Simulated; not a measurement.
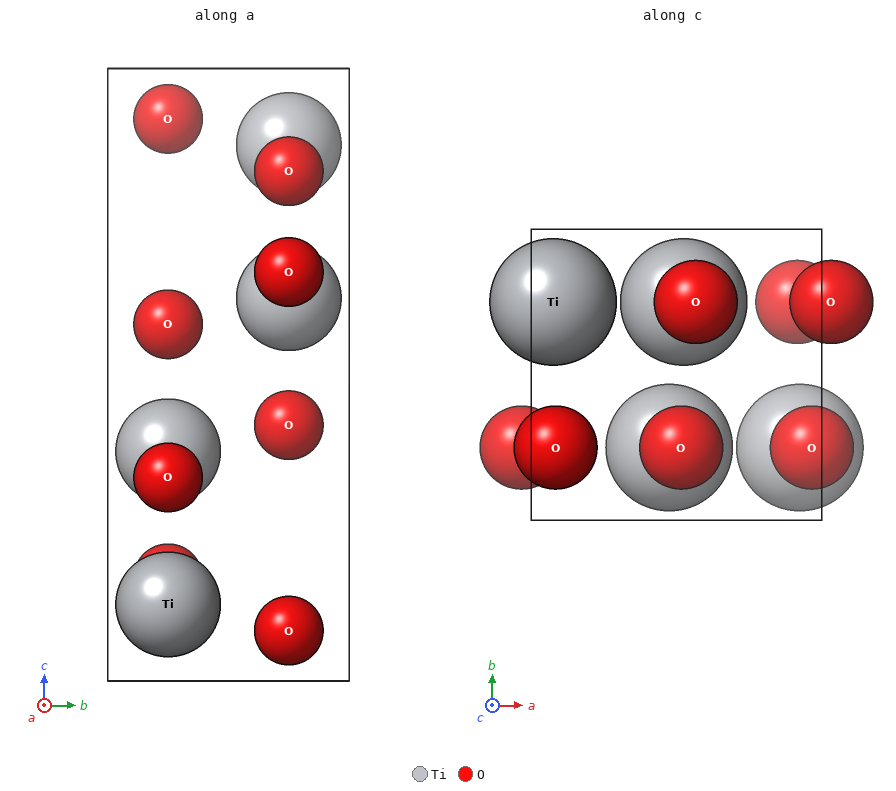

Shown here is a spheres-only view of the crystal, taken along the a axis and along the c axis. The conventional unit cell is drawn as a box.

TiO$_{2}$, space group P2_1/m (No. 11), a = 3.78 Å, b = 3.78 Å, c = 9.61 Å, α = 90.00°, β = 94.51°, γ = 90.00°.

Level of theory and settings: DFT r2SCAN, scalar-relativistic, plane waves, PAW, an energy cutoff of 500 eV, k-points about 0.28 Å⁻¹ apart, Gaussian smearing of 0.05 eV, no spin polarisation.

What does the calculation say: metal or gapped?

Answer. A semiconductor at this level, with a gap of 2.43 eV on the k-mesh (the true edges may lie between mesh points, so the gap can be somewhat smaller).

What is the pressure at this volume?

Answer. The computed pressure is -2.3 GPa (stretched: it would shrink). The stress isn't hydrostatic: its largest component is 4.3 GPa in size.

It goes back to a structure as deposited in the Crystallography Open Database. The cell was then strained or its atoms displaced on purpose. It was run through an electronic-structure code as a DFT input.

Time and hardware: the r2SCAN single point behind this (12 atoms in its input) took 11 s of wall time on 2 threads of Intel Xeon 6975P-C (Granite Rapids), with a peak memory of 0.88 GiB. The host was shared, so the time is rough. The program was a development build.
